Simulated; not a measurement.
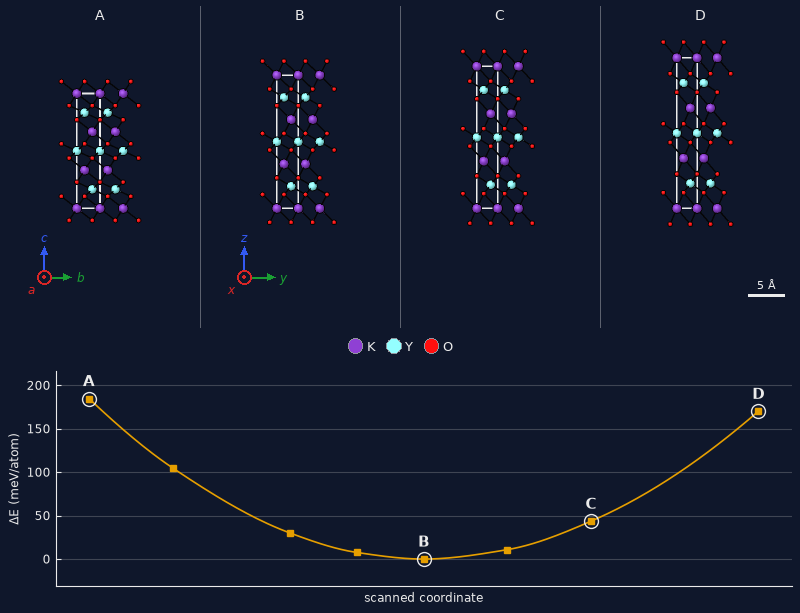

Frames of a one-coordinate scan of crystalline KYO2 (R-3m). x, y and z are the Cartesian axes of the input. A ball-and-stick model of the conventional cell (3 times the calculation's cell), repeated 2 × 2 × 1 with one cell outlined, seen along the a axis. Lengths and directions refer to the drawn axes.

Level of theory: DFT LDA, scalar-relativistic, plane waves, PAW. Settings: plane-wave cutoff 420 eV; k-point mesh 9 × 9 × 9; occupations gaussian; smearing width 0.05 eV; no spin polarisation. Energies (free energies at the smearing named) are counted from the cell as listed in its source, which wasn't relaxed.

**Which coordinate changes from frame to frame?**

The ratio of the cell's length along z to its lengths across, counted as 1 for the reference, is changed at fixed volume (a c/a path), with the atoms kept at their fractional coordinates. In the frames the relative ratio is 0.80 (A), 1.00 (B), 1.10 (C), 1.20 (D). Of the computed points the lowest is at the relative ratio 1.00, 0.0 meV/atom. The end points stand at 184.8 meV/atom (0.80) and 170.1 meV/atom (1.20). The unrelaxed reference is under a pressure of −5.4 GPa. The distortion keeps the space group R-3m. At the relative ratio 0.80 the cell of the drawing goes a 3.456 → 3.723 Å, b 3.456 → 3.723 Å, c 18.582 → 16.014 Å.

Cost: 8 of the runs behind this (LDA single point; inputs of 4 atoms) needed 4.9 to 6.4 s of wall time each (median 5.2 s), on one thread (processor not recorded). The program was a development build.
